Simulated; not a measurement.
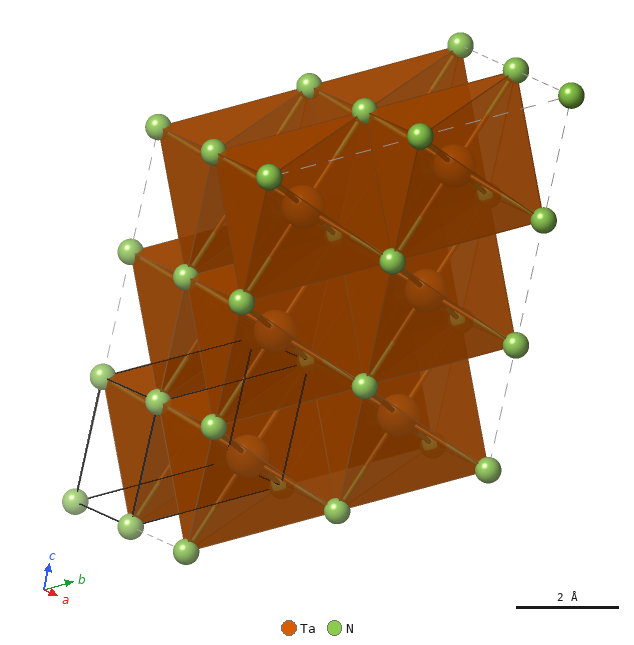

Shown here is a polyhedral view of the crystal, taken slightly off an axis. The picture spans 2×2×3 cells, one simulation cell being drawn with solid lines.

Input deck:
```yaml
crystal:
  lattice:
    - [0.0, 2.24212563, 2.24212563]
    - [2.24212563, 0.0, 2.24212563]
    - [2.24212563, 2.24212563, 0.0]
  atoms:
    - { symbol: Ta, position: [0.5, 0.5, 0.5] }
    - { symbol: "N", position: [0.0, 0.0, 0.0] }
basis:
  ecutwfc: 420
kpoints:
  mp_grid: { grid: [16, 16, 16] }
hamiltonian:
  xc: pbesol
scf:
  occupations: { method: gaussian, width: 0.1 }
output:
  forces: true
  stress: true
  eigenvalues: true
```

The numbers come from DFT PBEsol, scalar-relativistic, plane waves, PAW, using wavefunction cutoff 420 eV, k-point mesh 16×16×16, Gaussian smearing of 0.1 eV, no spin polarisation.

Classify it as metallic or gapped, with the value.

Answer. No gap: in this calculation bands cross the Fermi level.

What pressure does the cell stand under at this volume?

Answer. The computed pressure is -22.2 GPa (stretched: it would shrink).

The cell started as a structure as deposited in the Crystallography Open Database. The cell was then strained or its atoms displaced on purpose. It was the input of a calculation with the program.

At this level of theory the cell isn't at rest (stretched, at -22 GPa), so its distances can differ from those at equilibrium, the more so the softer the solid.

The PBEsol single point behind this (2 atoms in its input) took 1.6 s (wall time) on one thread (processor not recorded). The program was a development build.
